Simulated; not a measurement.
System: TiAl₃ (space group I4/mmm).

How it was computed, with an electronic-structure code: plane-wave DFT, no spin polarisation; energies at scaled volumes of the given cell, shape and fractions fixed, counted from the fit's minimum, third-order Birch-Murnaghan fit. All runs: no spin polarisation.

k mesh 10×10×10; occupations Fermi–Dirac; smearing width 0.05 eV; potentials built-in PAW.

Settings that differ: PBEsol: density cutoff 1680 eV, wave cutoff 420 eV; LDA: density cutoff 1680 eV, wave cutoff 420 eV; r2SCAN: density cutoff 2000 eV, wave cutoff 500 eV.

What does the calculation give for the pressure against volume, with one curve for each functional? The cases: PBEsol; LDA; r2SCAN.

The fitted equilibrium volumes, smallest first, are LDA 15.144, PBEsol 15.566, r2SCAN 15.649 Å³/atom. The fitted bulk moduli, smallest first, are PBEsol 111.5, r2SCAN 115.3, LDA 116.8 GPa. For PBEsol, the pressure falls from 7.20 GPa at volume 14.70 Å³/atom to −6.15 GPa at 16.57 Å³/atom, and changes sign near 15.57 Å³/atom. For LDA, the pressure falls from 3.73 GPa at volume 14.70 Å³/atom to −8.75 GPa at 16.57 Å³/atom, and changes sign near 15.15 Å³/atom.

PBEsol:
| volume (Å³/atom) | pressure (GPa) |
| --- | --- |
| 14.70 | 7.20 |
| 15.01 | 4.37 |
| 15.32 | 1.82 |
| 15.63 | −0.49 |
| 15.95 | −2.57 |
| 16.26 | −4.45 |
| 16.57 | −6.15 |

LDA:
| volume (Å³/atom) | pressure (GPa) |
| --- | --- |
| 14.70 | 3.73 |
| 15.01 | 1.07 |
| 15.32 | −1.33 |
| 15.63 | −3.49 |
| 15.95 | −5.43 |
| 16.26 | −7.18 |
| 16.57 | −8.75 |

r2SCAN:
| volume (Å³/atom) | pressure (GPa) |
| --- | --- |
| 14.70 | 8.21 |
| 15.01 | 5.23 |
| 15.32 | 2.54 |
| 15.63 | 0.10 |
| 15.95 | −2.10 |
| 16.26 | −4.09 |
| 16.57 | −5.90 |

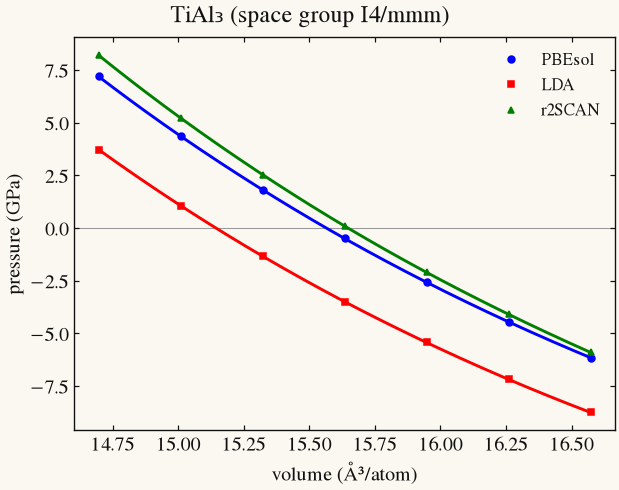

Note: the atomic fractions, and in a volume scan the shape, are frozen while scaling, which makes layered, chain and framework solids too stiff.

Wall-clock times with 4 atoms in the input: LDA single point (7 runs), 5.2 to 9.9 s each; PBEsol single point (7 runs), 5.9 to 9 s each; r2SCAN single point (7 runs), 11 to 16 s each; LDA equation of state, 50 s; PBEsol equation of state, 51 s; r2SCAN equation of state, 91 s. They ran on one thread of Intel Xeon at 2.3 GHz. The times give a sense of scale, and aren't a controlled comparison. The hosts were shared, so the times are rough. The program was a development build.
